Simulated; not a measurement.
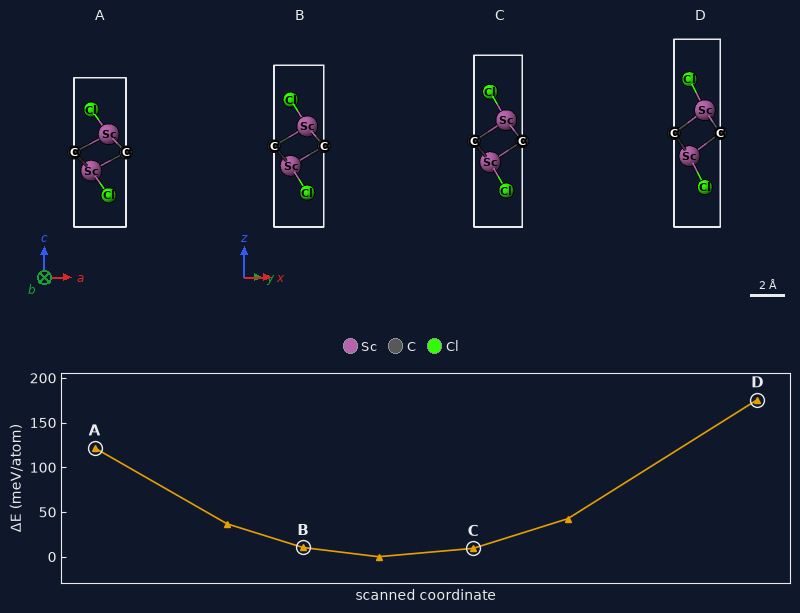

Frames of a one-coordinate scan of crystalline Sc2CCl2 (P-3m1). x, y and z are the Cartesian axes of the input. Style: ball-and-stick. Shown: the cell of the calculation, repeated 1 × 1 × 1 with one cell outlined, along the b axis.

All numbers below come from an electronic-structure code, DFT PBEsol, scalar-relativistic, plane waves, PAW. Settings: plane-wave cutoff 420 eV; k-point mesh 12 × 12 × 4; occupations gaussian; smearing width 0.05 eV; no spin polarisation. Energies (free energies at the smearing named) are counted from the cell as listed in its source, which wasn't relaxed.

Q: What is being scanned?

A: The ratio of the cell's length along z to its lengths across, counted as 1 for the reference, is changed at fixed volume (a c/a path), with the atoms kept at their fractional coordinates. In the frames the relative ratio is 0.85 (A), 0.96 (B), 1.05 (C), 1.20 (D). The lowest computed point lies at the relative ratio 1.00 (0.0 meV/atom). At the ends of the scan the energy is 121.7 meV/atom (0.85) and 175.6 meV/atom (1.20). The unrelaxed reference is under a pressure of −2.6 GPa. The distortion keeps the space group P-3m1. At the relative ratio 1.20 the cell of the drawing goes a 3.444 → 3.241 Å, b 3.444 → 3.241 Å, c 10.071 → 11.373 Å.

Run times: 7 of the runs behind this (PBEsol single point; inputs of 5 atoms) needed 11 to 13 s of wall time each (median 12 s), on one thread (processor not recorded). Launch command: `dft run input.yaml --threads 1 --pin off --max-ram 1228MiB --backend cpu --events-out ev --progress --plain --runs-dir out`. The program was a development build.
